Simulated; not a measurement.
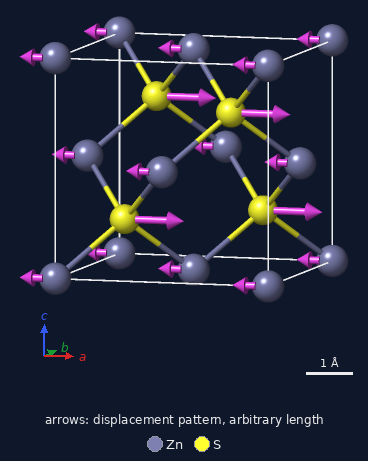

The lowest optical mode of solid ZnS relaxed at 40 GPa, space group F-43m (No. 216), at the zone centre. Displacements are drawn as pink arrows; their common scale and sign are arbitrary. The picture is a ball-and-stick view of the conventional cell (4 times the calculation's cell), seen slightly off an axis. Lengths and directions refer to the drawn axes.

Theory: DFT LDA, scalar-relativistic, plane waves, PAW.

Input file:
```yaml
crystal:
  lattice:
    - [0.0, 2.4286308428, 2.4286308428]
    - [2.4286308428, 0.0, 2.4286308428]
    - [2.4286308428, 2.4286308428, 0.0]
  atoms:
    - { symbol: Zn, position: [0.0, 0.0, 0.0] }
    - { symbol: S, position: [0.75, 0.75, 0.75] }
basis:
  ecutwfc: 420
kpoints:
  mp_grid: { grid: [10, 10, 10] }
hamiltonian:
  xc: lda
scf:
  occupations: { method: fixed }
output:
  eigenvalues: true
phonons:
  method: dfpt
  dielectric: true
  rigid_motions: translations
  eigenvectors: true
```

Run as
```bash
dft run input.yaml --threads 1 --pin off --max-ram 3072MiB --backend cpu --events-out ev --progress --plain --runs-dir out
```

Frequencies are those without the non-analytic (LO–TO) term.

**Is the structure stable against all modes at this point?**

Yes: this softest mode has a real frequency, and so have all others here. That speaks for this wave vector alone: the rest of the zone isn't judged here. This is the T₂ mode (triply degenerate; one member of the set is drawn) at 439 cm⁻¹, the only optical level, infrared- and Raman-active by symmetry. The S sublattice moves against the Zn sublattice, along a; the kinetic energy is shared as S 67 %, Zn 33 %. Its infrared intensity is 7.3 (D/Å)²/amu for the set. The value is the transverse one; the longitudinal partner lies at 470 cm⁻¹.

A run of the LDA phonon calculation behind this took 61 s (wall time) on one thread of AMD EPYC (Zen 3), with a peak memory of 0.58 GiB. The host was shared, and the program was a development build.
